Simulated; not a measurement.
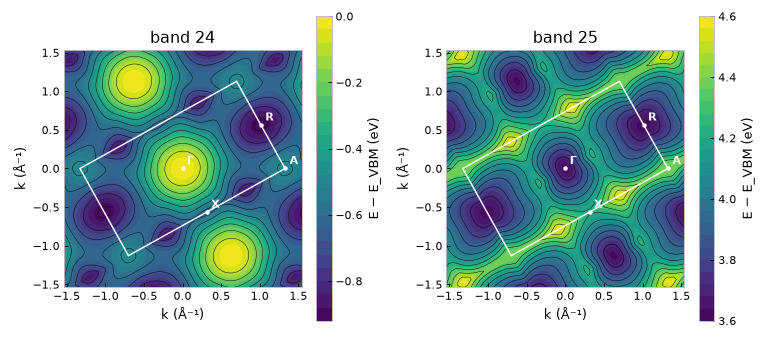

Two bands of ZrO2 (P4_2/mnm) over the plane through Γ, A and R: the highest mostly filled and the lowest mostly empty one.

Computed with DFT PBE, scalar-relativistic, plane waves, PAW; levels and slopes on a dense k mesh at the converged density. No spin polarisation. The levels come from a k mesh of 20×20×30 points. The geometry was not relaxed. The cell comes from a database of computed structures, not from a measurement.

**Give both levels and their distance at the named points.**

```json
{"point": "Γ", "lower band (eV)": "0.00", "upper band (eV)": "3.62", "distance (eV)": "3.62"}
{"point": "A", "lower band (eV)": "−0.48", "upper band (eV)": "4.40", "distance (eV)": "4.88"}
{"point": "R", "lower band (eV)": "−0.91", "upper band (eV)": "3.62", "distance (eV)": "4.52"}
{"point": "X", "lower band (eV)": "−0.64", "upper band (eV)": "4.21", "distance (eV)": "4.85"}
```

**Where are the band edges of the whole zone?**

The valence band has one maximum at Γ, principal masses 1.90, 1.90 and 2.23 mₑ; the conduction band has two equivalent minima at R, two bands meeting there. The gap is indirect, 3.62 eV at this level of theory, which underestimates gaps and can reorder valleys that lie close. It is nearly direct: the smallest vertical gap, at Γ, is only 3.62 eV, so the kind of gap isn't settled at this level. Another valley lies within 0.05 eV of an edge, so the kind of gap can change with the cell or the functional.

Spin-orbit coupling, left out here, can change the gap, its kind, the place of the band edges and the masses, since the compound holds Zr.

The run behind this (6 atoms in its input) took 56 s of wall time on 2 threads of Intel Xeon Platinum 8259CL (Skylake/Cascade Lake), with a peak memory of 1.3 GiB. Command: `dft run input.yaml --threads 2 --pin off --max-ram 5120MiB --backend cpu --events-out ev --progress --plain --runs-dir out`. The host was shared, and the program was a development build.
